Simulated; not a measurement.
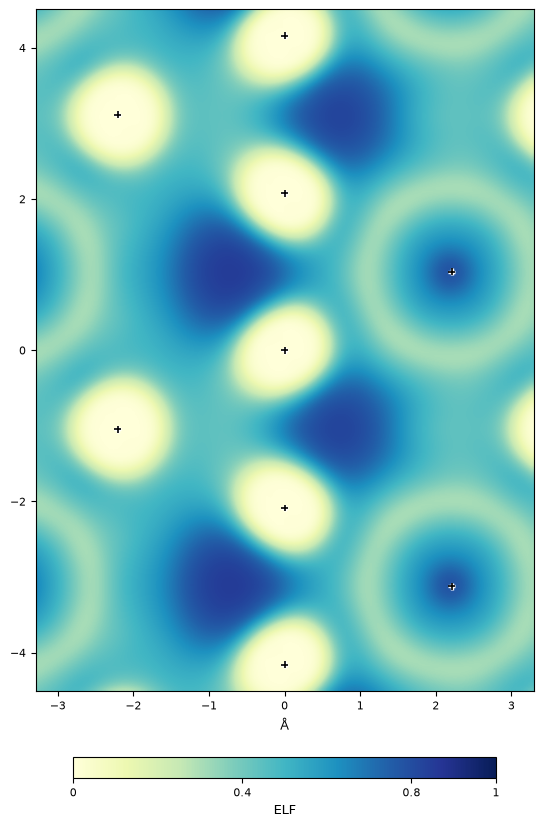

The electron localisation function on a plane through atoms (crosses mark nuclei in the plane).

These are results of an electronic-structure code, DFT PBEsol, scalar-relativistic, plane waves, PAW, not measurements.

Candidates:
A. Be5Au, a = 5.88 Å, b = 5.88 Å, c = 5.88 Å, α = 90.00°, β = 90.00°, γ = 90.00°. Space group F-43m; changed on purpose from its base cell (volume × 0.91, shape and atoms relaxed); computed pressure about 17 GPa in this cell; computed without spin polarisation.
B. ZrPRu, a = 6.41 Å, b = 6.41 Å, c = 3.78 Å, α = 90.00°, β = 90.00°, γ = 120.00°. Space group P-62m; a cell that goes back to a database of computed crystals (as listed there, or changed since), not necessarily the ambient phase; computed without spin polarisation.
C. K, a = 6.03 Å, b = 6.03 Å, c = 11.15 Å, α = 90.00°, β = 90.00°, γ = 89.92°. Space group Cmmm; computed without spin polarisation.

Question: Which candidate gave the map?

Answer: Candidate A: Be5Au on the (011) plane of the conventional cell, which holds Be and Au. Be–Be (2.07 Å): the ELF peaks at about 0.70 between the atoms. Be–Au (2.44 Å): the ELF is about 0.35 at the midpoint.

Wall time of the runs: PBEsol relaxation (6 atoms), 12 s on one thread of Arm Neoverse V1; PBEsol cell relaxation (5 atoms), 17 s on one thread of AMD EPYC 9R45 (Zen 5); PBEsol single point (9 atoms), 2.1 min on 2 threads of Arm Neoverse V2. This isn't a like-for-like benchmark. The hosts were shared, and the program was a development build.
